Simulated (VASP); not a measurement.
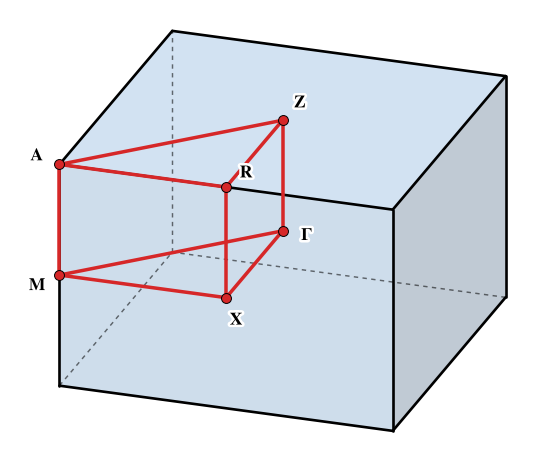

The figure shows the first Brillouin zone with its special points and a band path. Crystal: ZrO2, coordinates from a relaxation with VASP Kohn-Sham DFT of a periodic cell, PBE, VASP PAW PBE potentials, gw (VASP 6.6.1). The drawing is computed from the coordinates (standard cell, symmetry found to 0.002 Å).

Labels and path follow the convention of Hinuma et al. (2017), as computed by seekpath.

Which Bravais lattice has this zone?

Answer. A primitive tetragonal lattice (tP; extended symbol tP1). The zone is a parallelepiped in its combinatorial type: 6 faces (6 with 4 edges), 12 edges, 8 vertices.

Write the standard path through the labelled points.

Answer. Γ–X–M–Γ–Z–R–A–Z | X–R | M–A

Timing: the PBE cell relaxation behind this (6 atoms in its input) took 11 min of wall time on one MPI rank of Intel Xeon 6975P-C (Granite Rapids). Launch command: `mpirun -np 1 vasp_std > vasp.out`. The host was shared with other jobs.
